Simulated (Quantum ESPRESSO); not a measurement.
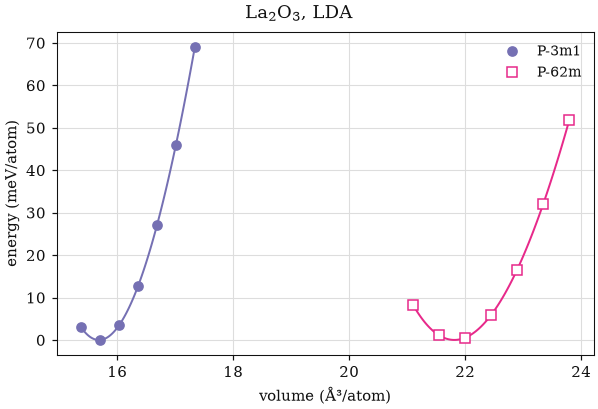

The plot gives the computed energy against volume, with one curve for each structure, for La₂O₃. Each energy curve has its own zero, so the curves don't rank the structures.

Computed with Quantum ESPRESSO 7.5: plane-wave DFT, no spin polarisation; energies at scaled volumes of the given cell, shape and fractions fixed, counted from the fit's minimum, third-order Birch-Murnaghan fit. Level: LDA.

- occupations: Fermi–Dirac
- smearing width: 0.05 eV
- potentials: GBRV 1.5 LDA
- wave cutoff: 612.3 eV
- density cutoff: 4898 eV

Settings that differ: P-3m1: k mesh 8×8×5; P-62m: k mesh 5×5×8.

The numbers behind the figure:

P-3m1:
```
volume (Å³/atom)  energy (meV/atom)
           15.38               3.00
           15.70               0.01
           16.03               3.45
           16.36              12.65
           16.68              27.01
           17.01              45.99
           17.34              69.08
```

P-62m:
```
volume (Å³/atom)  energy (meV/atom)
           21.10               8.28
           21.55               1.10
           22.00               0.52
           22.45               5.87
           22.89              16.56
           23.34              32.01
           23.79              51.74
```

Caveats: shape and atomic fractions are frozen while scaling, which makes layered, chain and framework solids too stiff.

Run times: of two timed runs behind this (LDA equation of state; inputs of 5 atoms), the shorter needed 7.7 min of wall time and the longer 7.9 min, on 2 MPI ranks of Arm Neoverse V2 or Intel Xeon Platinum 8375C (Ice Lake). Launch command: `OMP_NUM_THREADS=1 mpirun -n 2 pw.x -nk 2 -in pw.in > pw.out`. The hosts were shared with other jobs.
